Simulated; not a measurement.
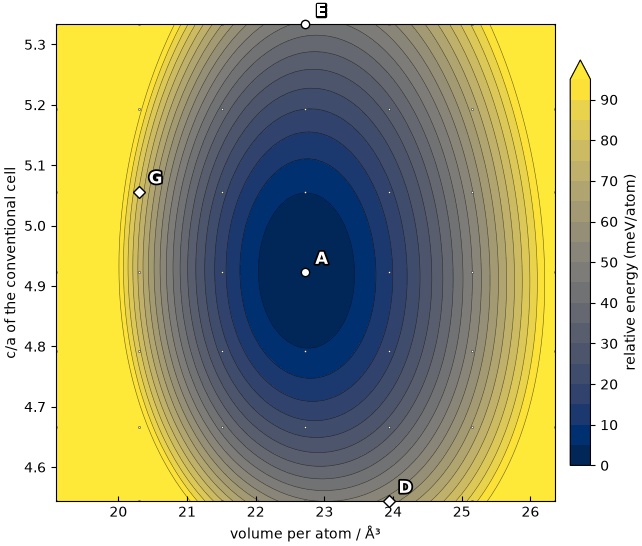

InGaP2 (R3m, No. 160; 4 atoms in the cell). 
- The energy is mapped over volume and the cell's shape.
- Coordinates scanned: (1) volume per atom; (2) c/a of the conventional cell.
- Nothing is relaxed (fractional coordinates fixed).
- The grid has 7 × 7 points.
- Points are written as (first, second).
- Energies are in meV/atom, from the lowest grid point.
- The band gap closes in part of the range.
- Level of theory: DFT PBEsol, scalar-relativistic, plane waves, PAW. Settings: cutoff 420 eV, k-mesh 9×9×9, gaussian smearing 0.05 eV, no spin polarisation.

Drawn: filled contours, dots at the grid points, one colour for all values above the top of the scale, lettered points. Between grid points the surface is interpolated.

Is A the lowest point of the computed grid?

Yes. A, at (22.72 Å³, 4.923), has the lowest energy of the grid.

What kind of point is each of A, G: minimum, saddle, maximum or slope?

A: minimum; G: on a slope. (In these two coordinates alone; a stationary point may lie a little off the grid point.)

Rank the lettered points by energy, lowest first.

A (0 meV/atom), E (44 meV/atom), D (57 meV/atom), G (80 meV/atom).

PAW datasets: the set soft_1.

Time and hardware: the run behind this (4 atoms in its input) took 5.6 min on one thread of AMD EPYC 9R45 (Zen 5). Launch command: `dft run input.yaml --threads 1 --pin off --max-ram 2048MiB --backend cpu --events-out ev --progress --plain --runs-dir out`. The host was shared with other jobs. The program was a development build.
